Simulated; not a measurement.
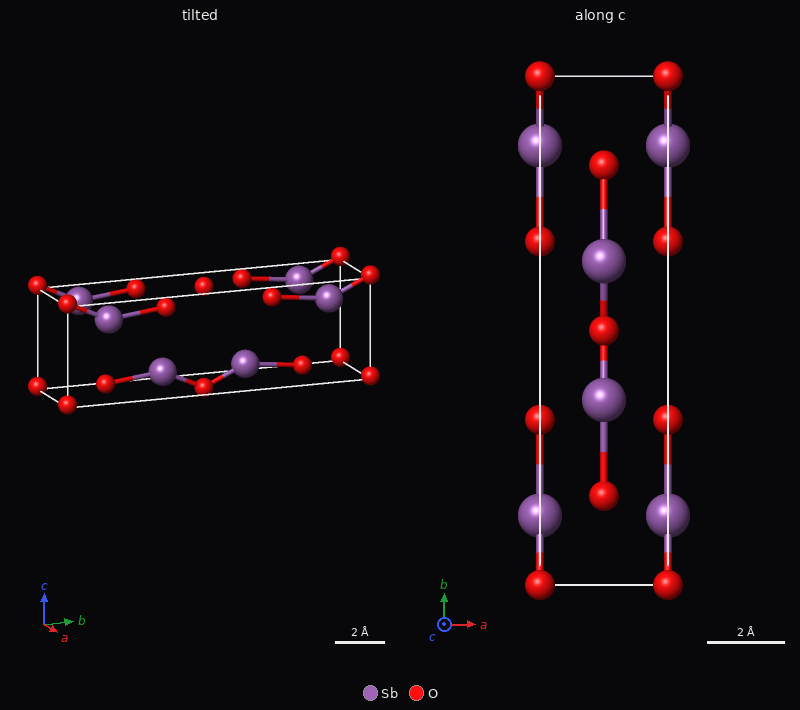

The crystal in a ball-and-stick representation, seen slightly off an axis and along the c axis. The outline marks the conventional unit cell. Cell: a = 3.35 Å, b = 13.32 Å, c = 4.26 Å, α = 90.00°, β = 90.00°, γ = 90.00°.

Its origin is a structure listed in the Materials Project. Earlier steps of the study may have refined or changed the cell and positions. A calculation with the program used it as input.

### Characterise what is shown.

The structure is one of Sb₂O₃. The symmetry is that of Pmmn (No. 59), on a primitive orthorhombic lattice. In the cell are 4 Sb, 6 O, which makes 2 formula units. Each Sb atom is coordinated by four O at about 2.0 to 2.5 Å. O takes two kinds of site: 4e with three Sb in a trigonal pyramidal arrangement at about 2.1 to 2.5 Å; 2a with two Sb in a bent arrangement at about 2.0 Å. The contacts within bonding distance build Sb2O3 layers parallel to (001).

The calculation used an electronic-structure code, DFT PBE, scalar-relativistic, plane waves, PAW, with a plane-wave cutoff of 420 eV, k-point mesh 8×2×6, Gaussian smearing of 0.02 eV, no spin polarisation.

### What does the calculation say: metal or gapped?

A semiconductor at this level, with a gap of 1.88 eV, direct.

### List the Bader charges.

Sb +1.81 e; O -1.20 e.

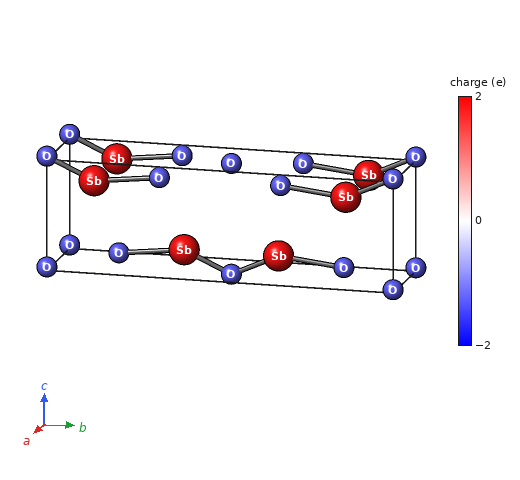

The atoms coloured by those charges. The run's cell of 10 atoms is drawn.

### Is this an equilibrium geometry for the method given?

Yes. The largest force is 0.01 eV/Å. The pressure is 0.0 GPa, close to zero.

Timing: a run of the PBE single point behind this (10 atoms in its input) took 4 min on one thread of Arm Neoverse V2, with a peak memory of 1.3 GiB. Command: `dft run input.yaml --threads 1 --pin off --max-ram 2560MiB --backend cpu --events-out ev --progress --plain --runs-dir out`. The host was shared with other jobs. The program was a development build.
